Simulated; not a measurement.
## Single-point calculation, with input and output: Al8Ga23N32 (part 2 of 2)

The same run, continued: Al8Ga23N32 (defect cell, 63 atoms in the cell); DFT PBE, scalar-relativistic, plane waves, PAW, spin-polarised; cutoff 420 eV, 2×2×2 k-mesh, Gaussian smearing of 0.05 eV, collinear spins. The structure derives from a Materials Project entry.

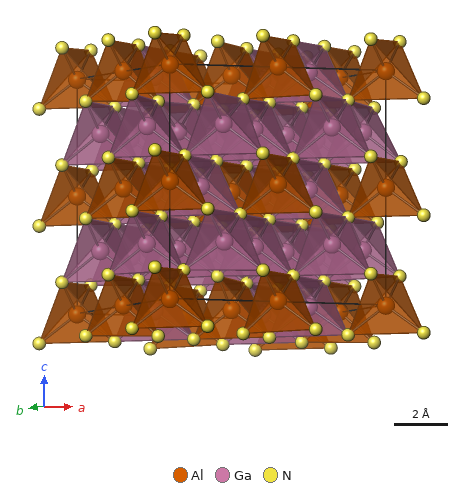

Figure 1. The structure (polyhedral view of the cell of the calculation, seen at an oblique angle; polyhedra are completed across the faces of the cell). An atom can appear more than once, as a periodic image.

Output, continued
```
  atom  61  N     -0.01451463    -0.00609270     0.00289968
  atom  62  N     -0.01952159    -0.00603757    -0.01764991
  atom  63  N     -0.01167319     0.00750869    -0.00005950
  max |Σ_I F_I| component: 7.44e-6 eV/Å
--- Band table (eV; the first three rows and the last of 16) ---
  k-point 0 ↑: bands = ["-7.0611", "-6.3850", "-6.3847", "-6.3690", "-6.2384", "-6.2226", "-6.1859", "-6.1647", "-6.1630", "-6.1600", ... 56 levels left out ..., "-4.4915", "-4.4888", "-4.4877", "-4.4728", "-4.4688", "-4.4637", "-4.4610", "-4.4569", "-4.4558", "-4.4556", "-4.4368", "-4.4359", "-4.4355", "-4.4248", "-4.4175", "-4.4171", "-4.4163", "-4.4146", "-4.4033", "-4.3975", "-4.3961", "-4.3870", "-4.3856", "-4.3815", "-4.3806", "-4.3770", "-4.3750", "-4.3726", "-4.3661",
      "-4.3576", "-4.3558", "-4.3537", "-4.3533", "-4.3525", "-4.3514", "-4.3501", "-4.3489", "-4.3429", "-4.3392", "-4.3361", "-4.3335", "-4.3279", "-4.3181", "-4.3172", "-4.3144", "-4.3001", "-4.2905", "-4.2891", "-4.2876", "-4.2636", "-4.2445", "-4.2263", "-4.1944", "-4.1642", "-4.1635", "-4.1016", "-3.6902", "-3.6723", "-3.6699", "-3.6577", "-3.6175", "-3.5734", "-3.5706", "-3.5701", "-3.4658", "-3.4411", "-3.4406", "-3.3609", "-3.2897",
      "-3.2816", "-3.2812", "-2.9636", "-2.9044", "-2.9017", "-2.9007", "-2.7148", "-2.7011", "-2.7008", "-2.6741", "-2.6730", "-2.6726", "1.8040", "1.8041", "1.8629", "2.3999", "2.5887", "2.6715", "3.1944", "3.2000", "3.2427", "3.3006", "3.3207", "3.3291", "3.3295", "3.3872", "3.4285", "3.4349", "3.4385", "3.4710", "3.4820", "3.5049", "3.5057", "4.1201", "4.1205", "4.1989", "4.6224", "4.8520", "4.8527", "4.8707",
      "4.8899", "4.8911", "5.1286", "5.1579", "5.1595", "5.1657", "5.2827", "5.3488", "5.3518", "5.3537", "5.3545", "5.3701", "5.4970", "5.4978", "5.5104", "5.5125", "5.5495", "5.5684", "5.5693", "5.5710", "5.7494", "5.7801", "5.7809", "5.8036", "5.8207", "5.8235", "6.1564", "6.1575", "6.1730", "6.2856", "6.2923", "6.2941", "6.9048", "7.0826", "7.0982", "7.0987", "7.1407", "7.1643", "7.1650", "7.3853",
      "7.3858", "7.4178", "7.4578", "7.4593", "7.4897", "7.5350", "7.5637", "7.5773", "7.5802", "7.6024", "7.6050", "7.6338", "7.6343", "7.6552", "7.6641", "7.7791", "7.7802", "7.8584", "7.8703", "7.8774", "7.9991", "8.0191", "8.0890", "8.0935", "8.1868", "8.5711", "8.5713", "8.5952", "11.0571", "12.2220", "12.2548", "12.2574", "13.5848", "13.5974", "13.6009", "13.6727", "13.6851", "13.6993", "13.7016", "13.7035",
      "13.9563", "14.9094", "14.9263", "14.9277", "14.9347", "14.9382", "14.9511", "14.9830", "15.2081", "15.2404", "15.2864"]
  k-point 1 ↑: bands = ["-6.8475", "-6.8071", "-6.2989", "-6.2974", "-6.2926", "-6.2917", "-6.1791", "-6.1751", "-6.1435", "-6.1261", ... 56 levels left out ..., "-4.4789", "-4.4780", "-4.4778", "-4.4739", "-4.4674", "-4.4622", "-4.4583", "-4.4578", "-4.4540", "-4.4537", "-4.4527", "-4.4312", "-4.4300", "-4.4289", "-4.4276", "-4.4273", "-4.4241", "-4.4176", "-4.4158", "-4.4152", "-4.4106", "-4.3867", "-4.3833", "-4.3809", "-4.3774", "-4.3772", "-4.3753", "-4.3686", "-4.3662",
      "-4.3627", "-4.3602", "-4.3586", "-4.3566", "-4.3537", "-4.3523", "-4.3520", "-4.3507", "-4.3464", "-4.3408", "-4.3302", "-4.3286", "-4.3256", "-4.3213", "-4.3204", "-4.3185", "-4.3098", "-4.3082", "-4.3051", "-4.3031", "-4.2815", "-4.2707", "-4.1084", "-4.0926", "-4.0898", "-4.0297", "-4.0272", "-3.9895", "-3.9485", "-3.9475", "-3.5735", "-3.5377", "-3.5356", "-3.5104", "-3.5090", "-3.4884", "-3.4818", "-3.3672", "-3.2237", "-3.1048",
      "-3.0125", "-2.9708", "-2.9659", "-2.9264", "-2.9237", "-2.8696", "-2.8667", "-2.8653", "-2.8065", "-2.8035", "-2.7807", "-2.7790", "2.3702", "2.3706", "2.4404", "2.4545", "2.4549", "2.5375", "2.8203", "2.8452", "2.9788", "3.0430", "3.0504", "3.0609", "3.0653", "3.0989", "3.1684", "3.2699", "3.2720", "3.4312", "3.4322", "3.8069", "3.8218", "4.0006", "4.2620", "4.3106", "4.3296", "4.6107", "4.6121", "4.7004",
      "4.7016", "4.7589", "4.8490", "4.8513", "4.9802", "4.9815", "4.9900", "5.0756", "5.0761", "5.5450", "5.5758", "5.6060", "5.6349", "5.6367", "5.7313", "5.7362", "5.7875", "5.8635", "6.4215", "6.4228", "6.4649", "6.4670", "6.5073", "6.5089", "6.5285", "6.5538", "6.5801", "6.6258", "6.6277", "6.6702", "6.6740", "6.6757", "6.6842", "6.7088", "6.7100", "6.7248", "6.7448", "6.7838", "6.7846", "6.8149",
      "6.8163", "6.8424", "6.9980", "7.0016", "7.1769", "7.2173", "7.3401", "7.5765", "7.5777", "7.5872", "7.6211", "7.6220", "7.6438", "7.6673", "7.6697", "7.6769", "7.7859", "7.8302", "7.8526", "7.8942", "7.8976", "7.9031", "7.9994", "8.0008", "8.1308", "8.1334", "8.3366", "8.3393", "12.3184", "12.4362", "12.7603", "12.9590", "13.3109", "13.3150", "13.4819", "13.4827", "14.2118", "14.2678", "14.2804", "14.3313",
      "14.3388", "14.3417", "14.4589", "14.4640", "14.4849", "14.5044", "14.5072", "14.6224", "14.6230", "14.9209", "15.1910"]
  k-point 2 ↑: bands = ["-6.8543", "-6.7998", "-6.3008", "-6.2944", "-6.2898", "-6.2679", "-6.1751", "-6.1705", "-6.1479", "-6.1407", ... 56 levels left out ..., "-4.4765", "-4.4682", "-4.4673", "-4.4630", "-4.4617", "-4.4568", "-4.4563", "-4.4523", "-4.4471", "-4.4459", "-4.4384", "-4.4350", "-4.4343", "-4.4326", "-4.4278", "-4.4249", "-4.4241", "-4.4190", "-4.4177", "-4.4176", "-4.4012", "-4.3948", "-4.3939", "-4.3854", "-4.3829", "-4.3783", "-4.3745", "-4.3717", "-4.3706",
      "-4.3685", "-4.3663", "-4.3657", "-4.3501", "-4.3485", "-4.3462", "-4.3457", "-4.3432", "-4.3360", "-4.3352", "-4.3343", "-4.3331", "-4.3310", "-4.3257", "-4.3241", "-4.3187", "-4.3099", "-4.3090", "-4.3027", "-4.2914", "-4.2896", "-4.2766", "-4.1348", "-4.1255", "-4.1045", "-4.0343", "-3.9805", "-3.9779", "-3.9646", "-3.8541", "-3.6293", "-3.5681", "-3.5533", "-3.5284", "-3.5059", "-3.4652", "-3.4426", "-3.3505", "-3.1589", "-3.1251",
      "-3.0294", "-2.9935", "-2.9733", "-2.9469", "-2.9312", "-2.8864", "-2.8753", "-2.8395", "-2.7982", "-2.7925", "-2.7844", "-2.7800", "2.3506", "2.3647", "2.4353", "2.4932", "2.5169", "2.5360", "2.8222", "2.9189", "2.9785", "3.0410", "3.0498", "3.0706", "3.1078", "3.1139", "3.1670", "3.1790", "3.2652", "3.2911", "3.3623", "3.7172", "3.8153", "4.1369", "4.3066", "4.3288", "4.3528", "4.5131", "4.6706", "4.6850",
      "4.7053", "4.7805", "4.8893", "4.9064", "4.9490", "4.9614", "4.9872", "5.0238", "5.0702", "5.4231", "5.6242", "5.6321", "5.6356", "5.7158", "5.7560", "5.7651", "5.7853", "5.8964", "6.4121", "6.4191", "6.4705", "6.4862", "6.5032", "6.5089", "6.5163", "6.5366", "6.5642", "6.6015", "6.6178", "6.6303", "6.6519", "6.6765", "6.6847", "6.7088", "6.7275", "6.7349", "6.7393", "6.7454", "6.7508", "6.7978",
      "6.8019", "6.9069", "6.9996", "7.0740", "7.1907", "7.2092", "7.4321", "7.4992", "7.5830", "7.6154", "7.6163", "7.6185", "7.6498", "7.6505", "7.6969", "7.7076", "7.7348", "7.7834", "7.8251", "7.8296", "7.8407", "7.9118", "8.0353", "8.0666", "8.1536", "8.1552", "8.3239", "8.3288", "12.3241", "12.3744", "12.8335", "12.9907", "13.3083", "13.3109", "13.4917", "13.4936", "14.2236", "14.2327", "14.2959", "14.3184",
      "14.3394", "14.3641", "14.3981", "14.4313", "14.4635", "14.4656", "14.5107", "14.5647", "14.6635", "15.0114", "15.1698"]
  k-point 7 ↓: bands = ["-6.4929", "-6.4725", "-6.4703", "-6.4655", "-6.4466", "-6.4301", "-6.4281", "-6.2484", "-5.9798", "-5.9757", ... 56 levels left out ..., "-4.4794", "-4.4777", "-4.4681", "-4.4668", "-4.4622", "-4.4614", "-4.4607", "-4.4595", "-4.4569", "-4.4367", "-4.4297", "-4.4259", "-4.4184", "-4.4166", "-4.4161", "-4.4146", "-4.4128", "-4.4107", "-4.4100", "-4.4045", "-4.4011", "-4.3993", "-4.3987", "-4.3961", "-4.3870", "-4.3789", "-4.3705", "-4.3680", "-4.3658",
      "-4.3644", "-4.3615", "-4.3592", "-4.3583", "-4.3554", "-4.3507", "-4.3484", "-4.3472", "-4.3428", "-4.3401", "-4.3383", "-4.3326", "-4.3298", "-4.3277", "-4.3254", "-4.3196", "-4.3081", "-4.3071", "-4.3051", "-4.2981", "-4.2905", "-4.2882", "-4.2862", "-4.2811", "-4.2790", "-4.2781", "-4.2664", "-4.1152", "-3.2131", "-3.2057", "-3.2041", "-3.2040", "-3.2034", "-3.2020", "-3.2016", "-3.1984", "-3.1921", "-3.1899", "-3.1880", "-3.1863",
      "-3.1842", "-3.1215", "-3.1200", "-3.0338", "-3.0306", "-3.0275", "-3.0257", "-3.0254", "-2.8735", "-2.8713", "-2.8586", "-2.6543", "2.7875", "2.7920", "2.8045", "2.8108", "2.8121", "2.8167", "2.8215", "2.8230", "2.8243", "2.8325", "2.8469", "2.8584", "2.8604", "3.0792", "3.0811", "3.2470", "3.3172", "3.3203", "3.3329", "3.3741", "3.3767", "3.3925", "3.5374", "4.5417", "4.9361", "4.9527", "4.9550", "4.9708",
      "4.9720", "4.9757", "5.1095", "5.2307", "5.6322", "5.6345", "5.6395", "5.6563", "5.6571", "5.6577", "5.6677", "5.6686", "5.6766", "5.7070", "5.7081", "5.8019", "5.8235", "5.8263", "5.8608", "5.8698", "5.8767", "5.8895", "5.8923", "6.0452", "6.0861", "6.2338", "6.2353", "6.8495", "6.8521", "6.8530", "6.8563", "6.8605", "6.8620", "6.8636", "6.8927", "6.8948", "6.8968", "6.8995", "6.9232", "6.9439",
      "6.9568", "6.9627", "6.9904", "6.9921", "7.0505", "7.0581", "7.0584", "7.1078", "7.6705", "7.6772", "7.6773", "8.0620", "8.1576", "8.1686", "8.1746", "8.1761", "8.1782", "8.1927", "8.2038", "8.2326", "8.2351", "8.2453", "8.2464", "8.2584", "8.3266", "9.4096", "9.4181", "9.4391", "13.2471", "13.2521", "13.2577", "13.2622", "13.2940", "13.3710", "13.3749", "13.7182", "14.1071", "14.1090", "14.1164", "14.1316",
      "14.1408", "14.1416", "14.1569", "14.2174", "14.2188", "14.2209", "14.2720", "14.2748", "14.2770", "14.2986", "14.4220"]
--- Löwdin populations: 63 sites ---
  site symbol       q [e]    m [muB]
     0     Al      1.8814    -0.0106
     1     Al      1.8841    -0.0024
     2     Al      1.8817    -0.0105
     3     Al      1.8840    -0.0024
     4     Al      1.8821    -0.0102
     5     Al      1.8842    -0.0024
     6     Al      1.8819    -0.0105
     7     Al      1.8837    -0.0024
     8     Ga     12.2432     0.0005
     9     Ga     12.2424     0.0002
    10     Ga     12.2545     0.0038
    11     Ga     12.2424     0.0002
    12     Ga     12.2541     0.0038
    13     Ga     12.2556     0.0113
    14     Ga     12.2547    -0.0009
    15     Ga     12.2450    -0.0152
    16     Ga     12.2456    -0.0147
    17     Ga     12.2451    -0.0149
    18     Ga     12.2451    -0.0152
    19     Ga     12.2515    -0.0027
    20     Ga     12.2515    -0.0026
    21     Ga     12.2517    -0.0026
    22     Ga     12.2512    -0.0027
    23     Ga     12.2450    -0.0152
    24     Ga     12.2449    -0.0151
    25     Ga     12.2514    -0.0027
    26     Ga     12.2516    -0.0027
    27     Ga     12.2453    -0.0149
    28     Ga     12.2456    -0.0147
    29     Ga     12.2515    -0.0027
    30     Ga     12.2517    -0.0026
    31      N      5.6471     0.6401
    32      N      5.8005     0.0014
    33      N      5.8022    -0.0003
    34      N      5.7915     0.0485
    35      N      5.8021    -0.0002
    36      N      5.7913     0.0493
    37      N      5.7879     0.0434
    38      N      5.7953     0.0087
    39      N      5.8004     0.0014
    40      N      5.6504     0.6298
    41      N      5.7914     0.0490
    42      N      5.8023    -0.0003
    43      N      5.7910     0.0496
    44      N      5.8026    -0.0002
    45      N      5.7953     0.0087
    46      N      5.7883     0.0432
    47      N      5.8003     0.0014
    48      N      5.6456     0.6438
    49      N      5.7913     0.0490
    50      N      5.8025    -0.0003
    51      N      5.7914     0.0486
    52      N      5.8023    -0.0003
    53      N      5.7954     0.0086
    54      N      5.7879     0.0427
    55      N      5.6442     0.6478
    56      N      5.8004     0.0014
    57      N      5.8026    -0.0003
    58      N      5.7914     0.0492
    59      N      5.8021    -0.0003
    60      N      5.7913     0.0485
    61      N      5.7878     0.0429
    62      N      5.7953     0.0087
  spilling = 0.002784 (of n_electrons = 483.000000)
--- Band densities, each state counted as filled ---
  window                                       electrons  max residual (eV)  cut levels
  e_range: [-0.81, -0.2]             6.625000 + 6.500000             2.2e-6           0
  e_range: [0.21, 0.82]              0.000000 + 3.000000             6.8e-7           0
```

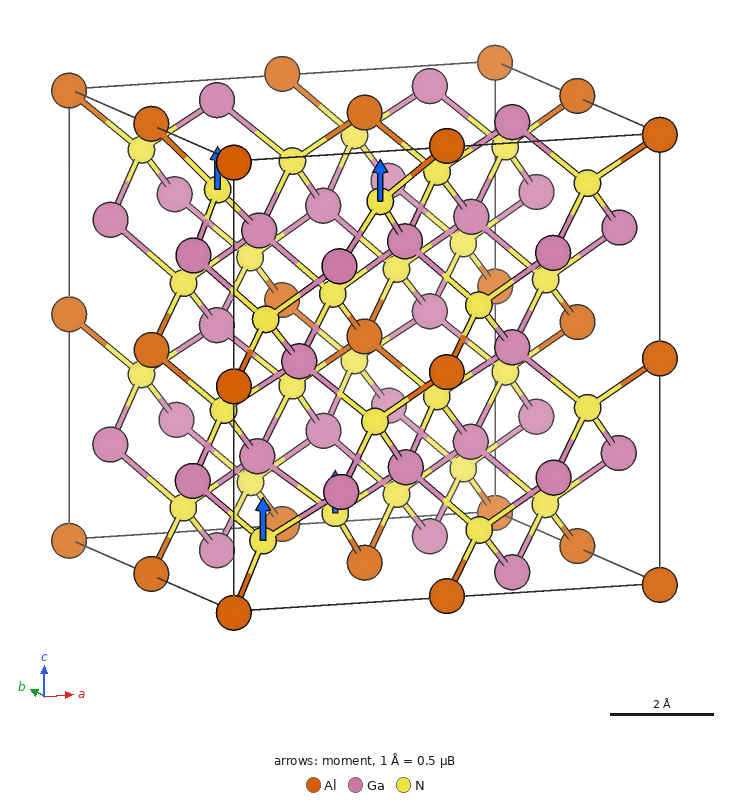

Figure 2. Magnetic moments of the sites as blue arrows (ball-and-stick view of the cell of the calculation, seen slightly off an axis); small moments hardly show. The run is collinear, so the axis drawn is arbitrary. Site moments: N49, N56 (0.44 μB); N32, N41 (0.43 μB). They are counted near the atoms and needn't add up to the moment of the cell. Atoms are counted from 1 in the order of the input.

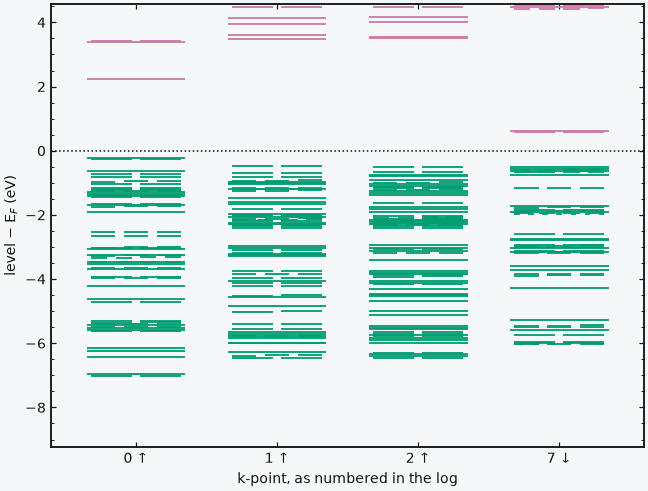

Figure 3. Kohn–Sham levels near the Fermi level (dotted) at the few k-points that the log prints; levels within 0.02 eV of each other stand side by side. Among these points the highest filled and lowest empty levels are 0.81 eV apart; the gap on the full mesh, 0.43 eV, has an edge at a point that isn't printed.

Run time: the run behind this (63 atoms in its input, 3 SCF iterations) took 3.3 min on 8 threads of Arm Neoverse V2, with a peak memory of 9.5 GiB. Launch command: `dft run input.yaml --threads 8 --pin off --max-ram 16384MiB --backend cpu --events-out ev --progress --plain --runs-dir out`. The host was shared with other jobs. The program was a development build.
